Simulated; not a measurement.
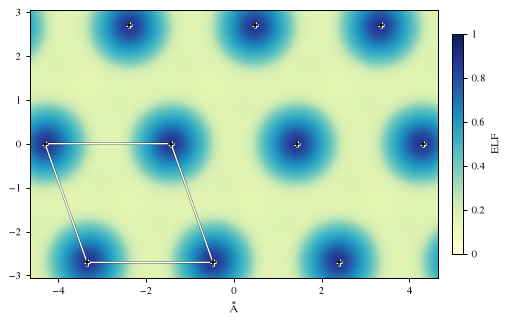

The electron localisation function on a plane through atoms (crosses mark nuclei in the plane).

All numbers below come from DFT PBEsol, scalar-relativistic, plane waves, PAW.

Candidates:
A. AlCu3, a = 5.14 Å, b = 5.14 Å, c = 4.18 Å, α = 90.00°, β = 90.00°, γ = 120.00°. Space group P6₃/mmc; a cell that goes back to a database of computed crystals (as listed there, or changed since), not necessarily the ambient phase; computed without spin polarisation.
B. Ag, a = 2.87 Å, b = 2.87 Å, c = 9.37 Å, α = 90.00°, β = 90.00°, γ = 109.47°. Space group Im-3m; a cell that goes back to a database of computed crystals (as listed there, or changed since), not necessarily the ambient phase; computed pressure about −7 GPa in this cell.
C. C2O, a = 3.74 Å, b = 3.74 Å, c = 3.74 Å, α = 90.00°, β = 90.00°, γ = 90.00°. Space group Pn-3m.

**Which candidate gave the map?**

Candidate B: Ag on the (001) plane of the calculation cell, which holds Ag. Ag–Ag (2.87 Å): the ELF is about 0.15 at the midpoint (no shared electron pair shows on this line).

Wall times: PBEsol single point (4 atoms), 18 s on 2 threads; PBEsol cell relaxation (2 runs, 6 to 8 atoms), 16 to 78 s each on 1 to 2 threads. They ran on various Arm Neoverse and Intel Xeon processors. Each time covers all that its run computed. The hosts were shared, so the times are rough. The program was a development build.
